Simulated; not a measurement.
# Single-point calculation of AlNi

AlNi (2 atoms in the cell), computed with DFT, PBE, dispersion d3bjatm, plane waves, PAW, Ueff = 3 eV on Ni d, spin-polarised.

The structure derives from an entry of the Crystallography Open Database. Figures and captions count atoms from 1; the log counts them from 0 in places.

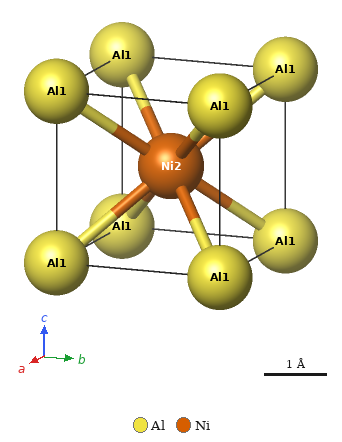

*The input geometry (ball-and-stick view of the cell of the calculation, seen slightly off an axis; atoms are numbered from 1 in the order of the input). An atom can appear more than once, as a periodic image.*

Near neighbours in the periodic cell (some may lie outside the picture): Al has 8 Ni at 2.50 Å; Ni has 8 Al at 2.50 Å.

Key numbers

| quantity | value |
| --- | --- |
| outcome | converged |
| space group (tolerance 0.01 Å) | Pm-3m (221) |
| electrons treated | 21 |
| free energy | −6379.3335 eV |
| Fermi energy | 13.959 eV |
| net moment of the cell | 0.00 μB |
| integrated absolute moment | 0.00 μB |
| pressure | −2.96 GPa |
| largest force (length of the vector) | under 0.001 eV/Å |
| hardware | 1 thread of Intel Xeon (Granite Rapids), 64 GiB of memory available, shared host |
| wall time | 10 s |
| peak memory | 0.5 GiB |

Settings noted for this run: hamiltonian.dispersion = "d3bjatm", hamiltonian.hubbard = {"sites": [{"species": "Ni", "l": "d", "u_eff": 3.0}], "double_counting": "amf"}. The program warns: starting moments were lost or changed.

Input file
```yaml
crystal:
  lattice:
    - [2.881, 0.0, 0.0]
    - [0.0, 2.881, 0.0]
    - [0.0, 0.0, 2.881]
  atoms:
    - { symbol: Al, position: [0.0, 0.0, 0.0] }
    - { symbol: Ni, position: [0.5, 0.5, 0.5], spin: 1.5 }
magnetization:
  spin_polarized: true
kpoints:
  mp_grid: { grid: [14, 14, 14] }
scf:
  occupations: { method: fermi_dirac, width: 0.03 }
hamiltonian:
  xc: pbe
  pseudopotentials: { kind: paw }
  dispersion: d3bjatm
  hubbard: { sites: [{ species: Ni, l: d, u_eff: 3.0 }], double_counting: amf }
output:
  forces: true
  stress: true
  eigenvalues: true
  efg: { contact_densities: true }
  write_density: true
  write_potential: true
  elf: true
  volumetric_format: npy
basis:
  ecutwfc: 500
```

Run as:
```bash
dft run input.yaml --threads 1 --pin off --max-ram 3072MiB --backend cpu --events-out ev --progress --plain --runs-dir out
```

Log
```
Al: projections on atomic orbitals take those of the free atom [Ne] 3s2 3p1, of charge +0.00 (hamiltonian.pseudopotentials.projection_atoms); the dataset's partial waves leave at most 3.3e-8 of an orbital's norm unspanned inside its sphere
Ni: projections on atomic orbitals take those of the free atom [Ne] 3s2 3p6 3d8 4s2, of charge +0.00 (hamiltonian.pseudopotentials.projection_atoms); the dataset's partial waves leave at most 1.6e-6 of an orbital's norm unspanned inside its sphere
Engine: dft, x86_64-unknown-linux-gnu
Pseudopotentials: kind: paw
Pseudopotential: Al, paw, valence charge 3, recommended cutoff 420 eV (normal), Al.paw
Pseudopotential: Ni, paw, valence charge 18, recommended cutoff 420 eV (normal), Ni.paw
Functional definition: PBE
  parameter kappa = 0.804
  parameter beta = 0.06672455060314922
  exchange = pbe_x(kappa = kappa, mu = beta*pi^2/3)
  correlation = pbe_c(beta = beta)
Crystal: 2 atoms, lattice volume = 23.913 Å³
Basis set: ecut = 500 eV, 619 PW (Γ), exchange–correlation on 48×48×48 points (8 copies of the dense FFT grid, shifted against one another)
Bands: 16, of which v1, the nominal top of the filled ones, is band 11 counted from 1 (10 counted from 0)
Symmetry: 48 space group operations
Space group: Pm-3m (ITA 221), of the structure as read, at distance tolerance 2.9e-5 Å
Magnetic group: BNS 221.92 (UNI 1594), of the structure as read, at distance tolerance 2.9e-5 Å
k-points: 120 of 2744
Non-local potential: Al, projectors of the file, l = 0: 2, l = 1: 2, l = 2: 1
Non-local potential: Ni, projectors of the file, l = 0: 3, l = 1: 2, l = 2: 3, l = 3: 1
PAW form: soft (Blöchl's): semilocal exchange-correlation on the pseudo side does not see the compensation charge
PAW one-centre angular grid: Al, 110 points (default); XC on 64 Gauss nodes
PAW one-centre angular grid: Ni, 590 points (default); XC on 64 Gauss nodes
Initial density: superposition of atomic densities (chi_scale 0.1, normalization cell)
Starting moments: Σ|m| = 1.5 μB on 1 of 2 sites
Initial wavefunctions: pseudopotential atomic-orbital guess
Functional: x = pbe(κ = 0.804, μ = 0.2195149727645171), c = pbe(β = 0.06672455060314922)
SCF iter   1: F=—  HF=-6379.414534 eV  |F-HF|=—  |Δ(HF+E_count)|=         —  Δρ=1.58e-1 (↑5.77e-2 ↓1.58e-1)  dr2=2.51e0  dr2_m=2.47e0  M=0.233 μB ∫|m|=0.363 μB  β_m=0.30  ethr=3.10e-3  ⟨swp⟩=5.0  Hψ=17702  notcnv=0
preconditioner: auto → none  [metal: Δε(μ)=0.030 eV  Ē_g=11.440 eV  σ=0.030 eV  W_gap=0.23  n_scr=6 (ndim 8)  ℏωp=27.4 eV  f_vac=0.000  D(μ)=0.68/eV (n_scr^D=6)  sad-step TF]
SCF iter   2: F=—  HF=-6379.333698 eV  |F-HF|=—  |Δ(HF+E_count)|=   8.08e-2  Δρ=7.97e-2 (↑7.97e-2 ↓6.72e-2)  dr2=2.53e-1  dr2_m=1.14e0  M=0.267 μB ∫|m|=0.385 μB  β_m=0.30  ethr=3.10e-3  ⟨swp⟩=2.8  Hψ=8330  notcnv=0  defer=278
SCF iter   3: F=—  HF=-6379.294418 eV  |F-HF|=—  |Δ(HF+E_count)|=   3.93e-2  Δρ=6.58e-2 (↑5.16e-2 ↓6.58e-2)  dr2=1.78e-1  dr2_m=7.40e-1  M=0.203 μB ∫|m|=0.316 μB  β_m=0.30  ethr=1.20e-3  ⟨swp⟩=2.9  Hψ=7423  notcnv=0  defer=276
SCF iter   4: F=—  HF=-6379.260691 eV  |F-HF|=—  |Δ(HF+E_count)|=   3.37e-2  Δρ=4.67e-2 (↑4.67e-2 ↓3.94e-2)  dr2=1.19e-2  dr2_m=4.06e-1  M=0.194 μB ∫|m|=0.291 μB  β_m=0.30  ethr=8.49e-4  ⟨swp⟩=2.4  Hψ=6230  notcnv=0  defer=276
SCF iter   5: F=—  HF=-6379.287751 eV  |F-HF|=—  |Δ(HF+E_count)|=   2.71e-2  Δρ=3.49e-2 (↑3.49e-2 ↓3.35e-2)  dr2=9.49e-4  dr2_m=2.56e-1  M=0.170 μB ∫|m|=0.248 μB  β_m=0.30  ethr=5.65e-5  ⟨swp⟩=2.3  Hψ=6802  notcnv=0  defer=271
SCF iter   6: F=—  HF=-6379.304481 eV  |F-HF|=—  |Δ(HF+E_count)|=   1.67e-2  Δρ=2.80e-2 (↑2.80e-2 ↓2.57e-2)  dr2=1.02e-3  dr2_m=1.58e-1  M=0.154 μB ∫|m|=0.216 μB  β_m=0.30  ethr=4.52e-6  ⟨swp⟩=2.0  Hψ=6635  notcnv=0  defer=271
SCF iter   7: F=—  HF=-6379.313885 eV  |F-HF|=—  |Δ(HF+E_count)|=   9.40e-3  Δρ=2.16e-2 (↑2.16e-2 ↓2.13e-2)  dr2=2.91e-5  dr2_m=1.01e-1  M=0.141 μB ∫|m|=0.187 μB  β_m=0.30  ethr=4.52e-6  ⟨swp⟩=2.1  Hψ=5313  notcnv=0  defer=271
Mixer restart at iter 7: flushing history
spin-set hold released at iteration 7 (site moments contracting): the magnetisation degrees of freedom join the quasi-Newton model from the next iteration; the mixer history was flushed
SCF iter   8: F=—  HF=-6379.319868 eV  |F-HF|=—  |Δ(HF+E_count)|=   5.98e-3  Δρ=1.77e-2 (↑1.72e-2 ↓1.77e-2)  dr2=5.19e-5  dr2_m=6.70e-2  M=0.125 μB ∫|m|=0.162 μB  β_m=0.50  ethr=1.39e-7  ⟨swp⟩=2.0  Hψ=6583  notcnv=0  defer=270
SCF iter   9: F=—  HF=-6379.334767 eV  |F-HF|=—  |Δ(HF+E_count)|=   1.49e-2  Δρ=1.09e-2 (↑1.09e-2 ↓1.76e-3)  dr2=2.50e-2  dr2_m=4.87e-3  M=0.068 μB ∫|m|=0.079 μB  β_m=0.42  ethr=1.39e-7  ⟨swp⟩=2.8  Hψ=8981  notcnv=0  defer=272
SCF iter  10: F=—  HF=-6379.332464 eV  |F-HF|=—  |Δ(HF+E_count)|=   2.30e-3  Δρ=2.05e-3 (↑7.84e-4 ↓2.05e-3)  dr2=3.34e-4  dr2_m=4.17e-4  M=0.045 μB ∫|m|=0.052 μB  β_m=0.71  ethr=1.39e-7  ⟨swp⟩=3.3  Hψ=9789  notcnv=0  defer=275
SCF iter  11: F=—  HF=-6379.333057 eV  |F-HF|=—  |Δ(HF+E_count)|=   5.93e-4  Δρ=1.31e-3 (↑7.00e-4 ↓1.31e-3)  dr2=6.03e-5  dr2_m=2.19e-4  M=0.035 μB ∫|m|=0.038 μB  β_m=0.85  ethr=1.39e-7  ⟨swp⟩=2.3  Hψ=6591  notcnv=0  defer=275
SCF iter  12: F=—  HF=-6379.333477 eV  |F-HF|=—  |Δ(HF+E_count)|=   4.20e-4  Δρ=6.20e-4 (↑6.20e-4 ↓2.34e-4)  dr2=2.88e-5  dr2_m=3.73e-5  M=0.015 μB ∫|m|=0.016 μB  β_m=0.93  ethr=1.39e-7  ⟨swp⟩=2.0  Hψ=6177  notcnv=0  defer=275
SCF iter  13: F=—  HF=-6379.333539 eV  |F-HF|=—  |Δ(HF+E_count)|=   6.18e-5  Δρ=1.36e-4 (↑9.98e-5 ↓1.36e-4)  dr2=5.78e-6  dr2_m=5.55e-7  M=0.002 μB ∫|m|=0.002 μB  β_m=0.93  ethr=1.37e-7  ⟨swp⟩=2.0  Hψ=5643  notcnv=0  defer=275
iter 14 did not close the SCF: its close was put off for a magnetic moment that had not settled (scf_convergence_deferred on its scf_iter line)
SCF iter  14: F=-6379.333540 eV  HF=-6379.333540 eV  |F-HF|=5.76e-8  |Δ(HF+E_count)|=   7.10e-7  Δρ=2.45e-5 (↑8.61e-6 ↓2.45e-5)  dr2=6.51e-8  dr2_m=3.98e-8  M=0.000 μB ∫|m|=0.000 μB  β_m=0.92  ethr=4.76e-10  ⟨swp⟩=11.4  Hψ=27629  notcnv=0
iter 15 did not close the SCF: its close was put off for a magnetic moment that had not settled (scf_convergence_deferred on its scf_iter line)
SCF iter  15: F=-6379.333540 eV  HF=-6379.333540 eV  |F-HF|=1.81e-9  |Δ(HF+E_count)|=   1.86e-8  Δρ=6.72e-6 (↑2.50e-6 ↓6.72e-6)  dr2=2.65e-9  dr2_m=4.61e-9  M=-0.000 μB ∫|m|=0.000 μB  β_m=0.96  ethr=3.10e-10  ⟨swp⟩=5.7  Hψ=19763  notcnv=0
iter 16 did not close the SCF: its close was put off for a magnetic moment that had not settled (scf_convergence_deferred on its scf_iter line)
SCF iter  16: F=-6379.333540 eV  HF=-6379.333540 eV  |F-HF|=1.43e-10  |Δ(HF+E_count)|=   1.94e-9  Δρ=1.49e-6 (↑1.49e-6 ↓4.35e-7)  dr2=2.12e-10  dr2_m=1.98e-10  M=-0.000 μB ∫|m|=0.000 μB  β_m=0.98  ethr=1.26e-11  ⟨swp⟩=4.9  Hψ=17848  notcnv=0
SCF iter  17: F=-6379.333540 eV  HF=-6379.333540 eV  |F-HF|=0.00e0  |Δ(HF+E_count)|=  8.82e-11  Δρ=1.36e-7 (↑1.36e-7 ↓1.02e-7)  dr2=1.90e-13  dr2_m=2.98e-12  M=-0.000 μB ∫|m|=0.000 μB  ethr=1.01e-12  ⟨swp⟩=4.2  Hψ=15965  notcnv=0
SCF 1 converged in 17 iterations: F = -6379.333540 eV  dr2 = 1.90e-13
  greatest PAW one-centre occupation: 1.001 electrons in one spin orbital (limit 2), on the Ni atom at site 1 (counted from 0), in its partial waves of l = 1
```

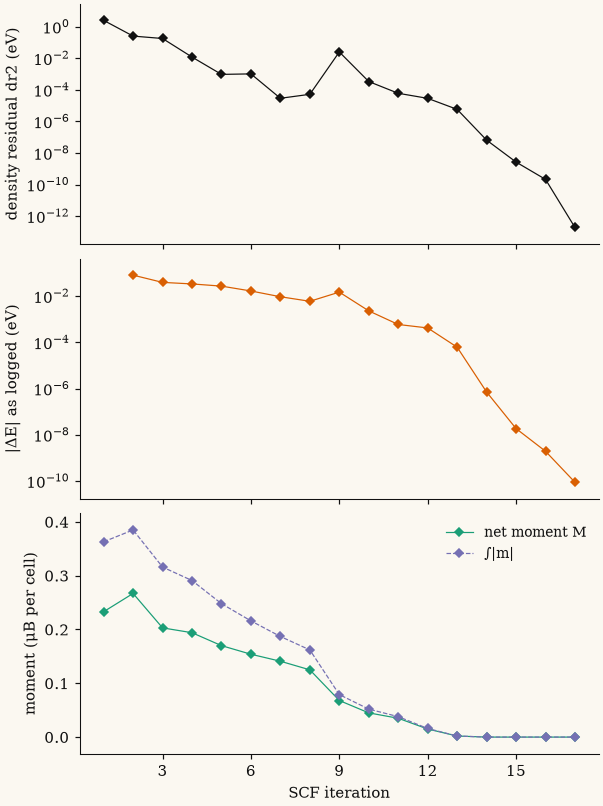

*Convergence of the self-consistent field: density residual dr2, size of the energy change and magnetic moment against the SCF iteration.*

The residual comes down, with one marked jump up, by a factor of about 500, at step 9. The net moment goes from 0.2 to 0.0 μB per cell, and ∫|m| falls to zero.

```
WARN: the starting moments were not kept: the SCF closed with an absolute magnetisation of 2.5e-6 μB, where they sum to 1.5 μB in size (1 site). That is at most 0.1 of that sum. Measured as dr2_m measures the in/out step, that magnetisation stands 1.4e-11 eV from none, at or under the dr2_threshold of 1.0e-7 eV: it is no larger than a step whose dr2_m would equal this threshold. The system may hold no moment; this SCF shows only that its start led to no more than that. To try another start: raise the starting moments (crystal.atoms[].spin, magnetization.per_species, magnetization.initial_magnetization, or on a non-collinear deck that types none of these the spinor_matrix: blocks that start its atoms; where the total moment is fixed, keep their sum and leave initial_magnetization as it is; typed ones take the place of any that the run laid by itself, positive ones on a crystal's lanthanoids without a Hubbard term where scf.initial_density.shell_occupations: [] is typed) or, if the notice of its spin-set hold's release reads "site moments contracting" or "site moments show no strong build", lengthen the hold (scf.mixing.spin_hold: { on: { confirm: 4 } }). Each may lead to a state that holds a moment. A second SCF, from the converged charge density, with the starting moments and any scf.initial_density.shell_occupations laid on it anew, would have followed, and was not run: the deck does not ask for one (magnetization.retry_lost_moments is false, the default). To let it run, set magnetization.retry_lost_moments: true and run the deck again, where that key's refused combinations let it; where memory then withholds it, that run's warning says so.
SCF converged after 17 iterations
Magnetization: -0.0000 μB (10.5000 up, 10.5000 down)
Absolute magnetization: 0.0000 μB (∫|ρ↑−ρ↓|, with the PAW one-centre terms)
Spin contamination: 0.0000 ħ² per cell (⟨S²⟩ above its minimum at these occupations)
Per-site moments (μB) at R_I (Å): [(-6.327732914658937e-8, 1.0291954151749743), (-2.173530958614336e-6, 1.0291954151749743)]
Free energy (F): -6379.333540 eV
Harris-Foulkes:  -6379.333540 eV  (|F-HF|=0.00e0)
Internal energy: -6379.330264 eV  (E = F + TS)
E sigma→0 (E₀):  -6379.331902 eV
Entropy (-TS):   -0.003276 eV (-1.638 meV/atom)
Fermi energy:    13.958920 eV
--- Per-component energies (eV) ---
  E_band       = -336.294120
  E_kinetic    = 311.011417
  E_local      = -4447.030133  (includes V_loc(G=0)·N_el)
  E_nonlocal   = 648.096837
  E_hartree    = 1913.939955
  E_xc         = -126.283695
  E_vxc        = -140.636416  (∫ρ·V_xc dr)
  E_hubbard    = -0.000313  (on-site DFT+U / exact-exchange correction)
  E_vhub       = -0.000626  (the Hubbard potential's part of the band-sum identity)
  E_paw        = -2100.647183  (= ΣΔE_a)
  E_vpaw       = -535.615316  (= ΣTr[D̂ρ^β])
  E_aug_tail   = 0.000236  (compensation charges beyond the density's cutoff)
  E_ewald      = -2577.614375
  E_disp       = -0.803009  (pairwise vdW)
  E_smearing   = -0.003276  (= −TS)
  E_closure    = -0.000000  (closes the sum)
  Σ components = -6379.333540   (vs F -6379.333540, Δ=0.00e0)
DFT+U double counting: amf (around mean field; hamiltonian.hubbard.double_counting)
--- Forces (eV/Å), atoms counted from 1 ---
  atom   1  Al    -0.00000000    -0.00000000    -0.00000000
  atom   2  Ni     0.00000000     0.00000000    -0.00000000
  max |Σ_I F_I| component: 1.94e-29 eV/Å
--- Stress (GPa, compression-positive) ---
       -2.962372       0.000000      -0.000000
        0.000000      -2.962372       0.000000
        0.000000       0.000000      -2.962372
  P = ⅓ Tr σ = -2.9624 GPa (-29.624 kbar)
--- PAW observables at the nuclei: V_zz in 10²¹ V/m², potentials from the cell's mean, atoms counted from 1 ---
  atom   1  Al V_zz =    +0.000000   η = 0.0000   by run symmetry: forbidden
            electrostatic potential = -1235.617185 V   contact ρ = 10082.980458 e/Å³   contact ρ_s (e/Å³): all electrons -0.000002, valence -0.000002
  atom   2  Ni V_zz =    -0.000000   η = 0.0000   by run symmetry: forbidden
            electrostatic potential = -3572.795043 V   contact ρ = 130403.940598 e/Å³   contact ρ_s (e/Å³): all electrons -0.000003, valence -0.000009
--- Band table (eV; the first three rows and the last of 240) ---
  k-point 0 ↑: bands = ["-89.3298", "-49.7302", "-49.7302", "-49.7302", "2.8213", "10.7649", "10.7649", "12.4413", "12.4413", "12.4413", "19.4629", "19.4629", "19.4629", "22.0692", "22.0692", "27.6937"]
  k-point 1 ↑: bands = ["-89.3297", "-49.7313", "-49.7301", "-49.7301", "2.9153", "10.7573", "10.7872", "12.4001", "12.4001", "12.4457", "18.4868", "19.5871", "19.5871", "22.0740", "22.9474", "28.0255"]
  k-point 2 ↑: bands = ["-89.3295", "-49.7345", "-49.7299", "-49.7299", "3.1960", "10.7095", "10.8506", "12.2888", "12.2888", "12.4581", "16.8936", "19.9479", "19.9479", "22.0882", "24.2009", "29.0814"]
  k-point 119 ↓: bands = ["-89.3256", "-49.7489", "-49.7489", "-49.7489", "9.8701", "9.8701", "9.8701", "13.0305", "13.0305", "15.9455", "15.9455", "15.9455", "17.6687", "18.4369", "18.4369", "18.4369"]
Occupation matrices written to [file]
```

File rho_z.tsv
```
# z_ang	rho[e/angstrom^3]	rho_spin[e/angstrom^3]
# format = dft-planar-average/11
# lattice	2.881000000	0.000000000	0.000000000
# lattice	0.000000000	2.881000000	0.000000000
# lattice	0.000000000	0.000000000	2.881000000
# sites	2
# site	13	0.000000000	0.000000000	0.000000000
# site	28	1.440500000	1.440500000	1.440500000
0.000000	2.029918e-1	3.815862e-8
0.120042	2.058612e-1	3.767746e-8
0.240083	2.144246e-1	3.600973e-8
0.360125	2.300576e-1	3.318852e-8
0.480167	2.545976e-1	2.868579e-8
0.600208	2.937441e-1	2.145156e-8
0.720250	3.673624e-1	7.294003e-9
0.840292	5.142158e-1	-1.699176e-8
0.960333	7.991226e-1	-5.521971e-8
1.080375	1.300424e0	-1.277930e-7
1.200417	2.016328e0	-2.792658e-7
1.320458	2.724850e0	-5.005382e-7
1.440500	3.031642e0	-6.191775e-7
1.560542	2.724850e0	-5.005382e-7
1.680583	2.016328e0	-2.792658e-7
1.800625	1.300424e0	-1.277930e-7
1.920667	7.991226e-1	-5.521971e-8
2.040708	5.142158e-1	-1.699176e-8
2.160750	3.673624e-1	7.294003e-9
2.280792	2.937441e-1	2.145156e-8
2.400833	2.545976e-1	2.868579e-8
2.520875	2.300576e-1	3.318852e-8
2.640917	2.144246e-1	3.600973e-8
2.760958	2.058612e-1	3.767746e-8
```

File v_z.tsv
```
# z_ang	v_es[eV]	v_tot_up[eV]	v_tot_dn[eV]
# format = dft-planar-average/11
# xc	pbe
# density_cutoff_ev	2000
# datasets	Al=:simpson_from_first_knot:soft	Ni=:simpson_from_first_knot:soft
# lattice	2.881000000	0.000000000	0.000000000
# lattice	0.000000000	2.881000000	0.000000000
# lattice	0.000000000	0.000000000	2.881000000
# sites	2
# site	13	0.000000000	0.000000000	0.000000000
# site	28	1.440500000	1.440500000	1.440500000
0.000000	8.216695e0	-3.039535e0	-3.039534e0
0.120042	8.186575e0	-3.035974e0	-3.035973e0
0.240083	8.106766e0	-3.010379e0	-3.010378e0
0.360125	8.010376e0	-2.928851e0	-2.928850e0
0.480167	7.963765e0	-2.804674e0	-2.804673e0
0.600208	7.826201e0	-2.954464e0	-2.954464e0
0.720250	7.336923e0	-3.759511e0	-3.759510e0
0.840292	6.385929e0	-5.199653e0	-5.199652e0
0.960333	5.004227e0	-7.032414e0	-7.032413e0
1.080375	3.422716e0	-9.004573e0	-9.004572e0
1.200417	2.003377e0	-1.074385e1	-1.074385e1
1.320458	1.047772e0	-1.190657e1	-1.190657e1
1.440500	7.120067e-1	-1.231928e1	-1.231928e1
1.560542	1.047772e0	-1.190657e1	-1.190657e1
1.680583	2.003377e0	-1.074385e1	-1.074385e1
1.800625	3.422716e0	-9.004573e0	-9.004572e0
1.920667	5.004227e0	-7.032414e0	-7.032413e0
2.040708	6.385929e0	-5.199653e0	-5.199652e0
2.160750	7.336923e0	-3.759511e0	-3.759510e0
2.280792	7.826201e0	-2.954464e0	-2.954464e0
2.400833	7.963765e0	-2.804674e0	-2.804673e0
2.520875	8.010376e0	-2.928851e0	-2.928850e0
2.640917	8.106766e0	-3.010379e0	-3.010378e0
2.760958	8.186575e0	-3.035974e0	-3.035973e0
```

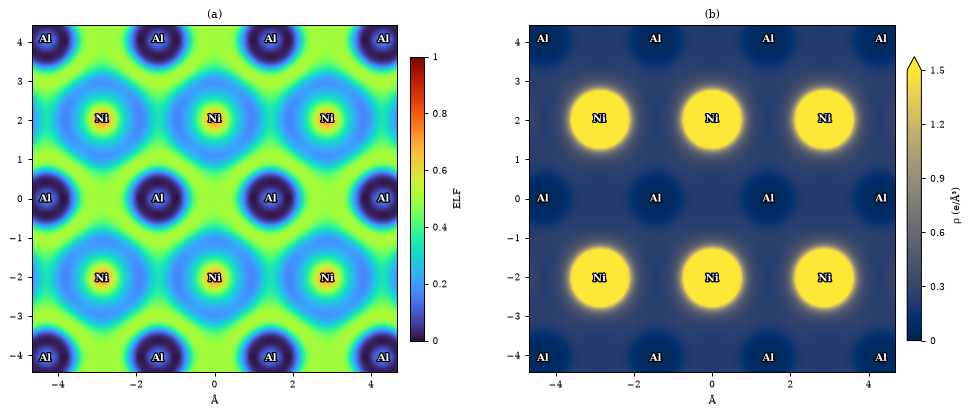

*(a) electron localisation function; (b) valence electron density on the (110) plane of the conventional cell.*

Atoms in the plane: Al and Ni. Al–Ni (2.50 Å): ρ is about 0.3 e/Å³ halfway; the ELF is about 0.40 at the midpoint (metallic bonding. Away from the nuclei the density in this plane falls to 0.22 e/Å³ at its lowest. The strong features right at Ni lie inside the PAW spheres (semicore, d or f shells) and say nothing about bonding. The plotted fields are those of the smooth pseudo-waves, so they aren't physical inside the PAW spheres.

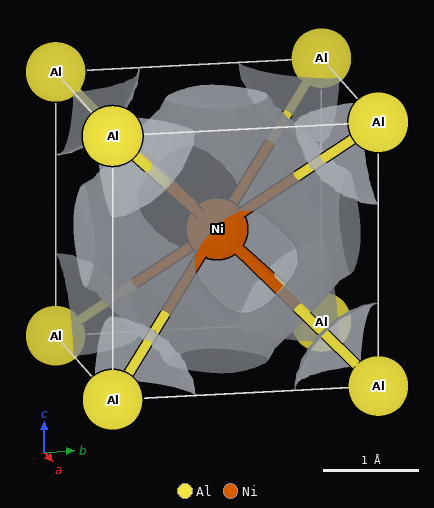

*Isosurface of the ELF at 0.4 (grey), seen at an oblique angle. Core shells and regions of very low density are left out. Sticks mark near contacts. The outline is the cell set on symmetry axes.*

Profiles from the grid: Al–Ni (2.50 Å): the ELF is about 0.40 at the midpoint, as expected for nearly free electrons, as in a simple metal.
